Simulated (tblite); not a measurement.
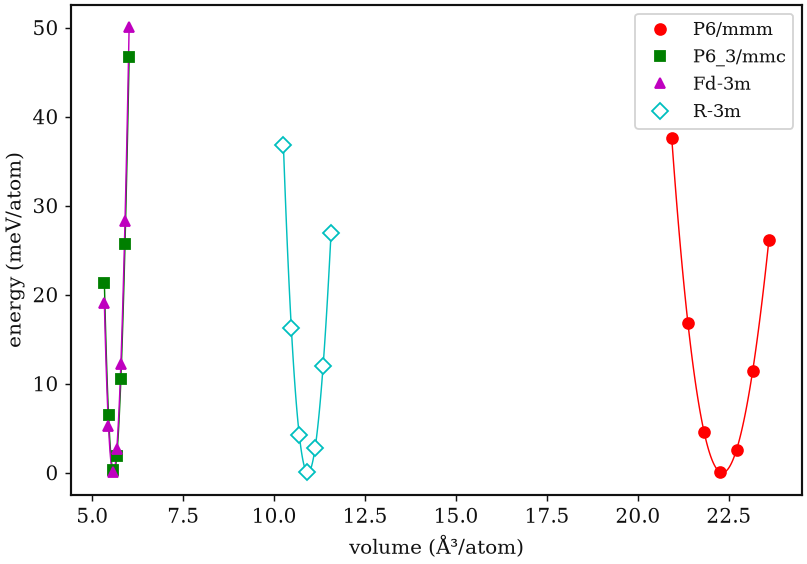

The figure shows the energy against volume, with one curve for each structure, for C. Each energy curve has its own zero, so the curves don't rank the structures.

How it was computed, with tblite 0.8.0: tight-binding or semiempirical theory, no spin polarisation; energies at scaled volumes of the given cell, shape and fractions fixed, counted from the fit's minimum, third-order Birch-Murnaghan fit. Level: GFN1-xTB.

k mesh 1×1×1; occupations Fermi–Dirac; smearing width 0.05 eV; potentials the method's own minimal valence basis.

Give the values behind the plot as a table.

P6/mmm:
```tsv
volume (Å³/atom)	energy (meV/atom)
20.93	37.61
21.38	16.81
21.82	4.56
22.27	0.05
22.71	2.58
23.16	11.48
23.60	26.17
```

P6_3/mmc:
```tsv
volume (Å³/atom)	energy (meV/atom)
5.3318	21.34
5.4452	6.53
5.5587	0.31
5.6721	1.90
5.7856	10.58
5.8990	25.72
6.0124	46.72
```

Fd-3m:
```tsv
volume (Å³/atom)	energy (meV/atom)
5.3315	19.03
5.4450	5.30
5.5584	0.09
5.6718	2.64
5.7853	12.23
5.8987	28.23
6.0122	50.04
```

R-3m:
```tsv
volume (Å³/atom)	energy (meV/atom)
10.25	36.80
10.47	16.23
10.69	4.25
10.91	0.03
11.13	2.83
11.34	11.98
11.56	26.90
```

Limits of the calculation: gamma point supercell; settings unsound, not the property of this crystal (R-3m); the atomic fractions, and in a volume scan the shape, are frozen while scaling, which makes layered, chain and framework solids too stiff.

Run times: 31 timed runs behind this took 0.58 s to 3.3 min of wall time each (median 3 s), on one thread of Arm Neoverse V1 or Arm Neoverse V2. The hosts were shared with other jobs, which can slow a run.
